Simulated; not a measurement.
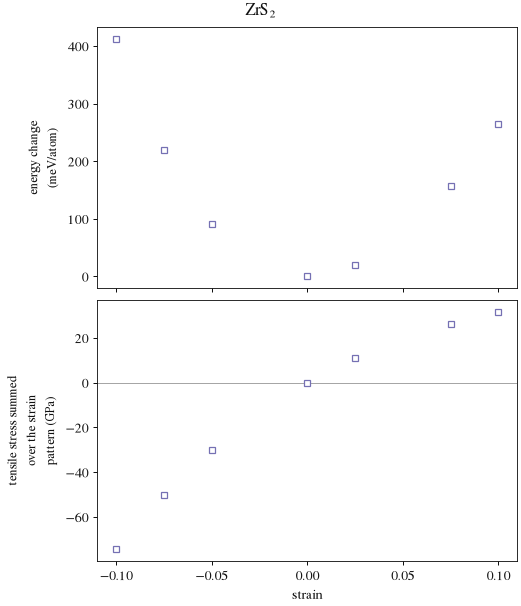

The figure shows the energy change and tensile stress summed over the strain pattern against strain for ZrS₂, space group P-3m1 (No. 164).

Starting cell:
```
CELL_PARAMETERS angstrom
3.63502 0.00000 0.00000
-1.81751 3.14802 0.00000
0.00000 0.00000 5.72275
ATOMIC_POSITIONS crystal
Zr 0.00000 0.00000 0.00000
S 0.33333 0.66667 0.25525
S 0.66667 0.33333 0.74475
```

Computed with an electronic-structure code: homogeneous strain of a crystal along one Voigt pattern with engineering shear, fractional coordinates fixed, by plane-wave density functional theory with PAW datasets, free energies less that of the undisturbed cell; scalar-relativistic. Level: PBE with D3(BJ), no spin polarisation.

wave cutoff 420 eV; k mesh 12×12×6; occupations Gaussian; smearing width 0.05 eV; k shift (0, 0, 0) (mesh steps); start relaxed; strain pattern (1, 1, 0, 0, 0, 0) (xx yy zz yz xz xy with engineering shear).

The points at strain −0.0250, 0.0500 and 0.0875 are left out of the plot. What values does the calculation give there?

| strain | energy change (meV/atom) | tensile stress summed over the strain pattern (GPa) |
| --- | --- | --- |
| −0.0250 | 22 | −13 |
| 0.0500 | 74 | 20 |
| 0.0875 | 209 | 29 |

Note: gap closes along the scan on a mesh chosen for the insulator.

Cost: 10 of the runs behind this (PBE+D3(BJ) single point; inputs of 3 atoms) took 4.8 to 11 s of wall time each (median 7.8 s), on one thread of AMD EPYC 7R43 (Zen 3). Launch command: `dft run input.yaml --threads 1 --pin off --max-ram 2560MiB --backend cpu --events-out ev --progress --plain --runs-dir out`. The hosts were shared, and the program was a development build.
